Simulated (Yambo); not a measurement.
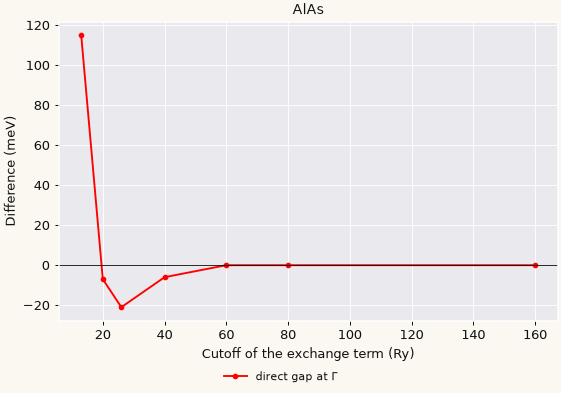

G0W0 gaps of zincblende AlAs, space group F-43m (No. 216), 2 atoms in the primitive cell, cell stretched (cubic a = 5.808 Å) as the cutoff of the exchange term is raised, all else fixed. The plot shows differences from the last run. Method: LDA, PseudoDojo 0.4.1 SR LDA standard, no spin polarisation, no spin-orbit coupling, 4×4×4 k mesh, 1088 eV cutoff, fixed occupations (Yambo 5.3.0); in the last run, G0W0 with frequency dependence of W plasmon pole, bands in the response 209, bands in the self-energy 209, cutoff of the response matrix 3 Ry and cutoff of exchange and Vxc 160 Ry.

**How well are these gaps converged with the cutoff of the exchange term?**

The direct gap at Γ starts +115 meV from the last run and stays within 10 meV of it from 40 Ry on. The approach isn't monotonic.

```
cutoff of the exchange term  direct gap at Γ (eV)
                      13 Ry                 2.299
                      20 Ry                 2.177
                      26 Ry                 2.163
                      40 Ry                 2.178
                      60 Ry                 2.184
                      80 Ry                 2.184
                     160 Ry                 2.184
```

The k mesh is coarse (spacing up to 0.47 Å⁻¹), so the values aren't converged. The potentials hold a filled d shell without the s and p states of that shell, which can shift GW and Hartree-Fock gaps by tenths of an eV. Spin-orbit coupling is left out, which matters for As. The settings that aren't varied aren't converged either.

Run times: 7 timed runs behind this (inputs of 2 atoms) took 10 s to 2.6 min of wall time each (median 10 s), on one thread of Arm Neoverse V2. The hosts were shared with other jobs, which can slow a run. The ground-state runs before Yambo's aren't counted.
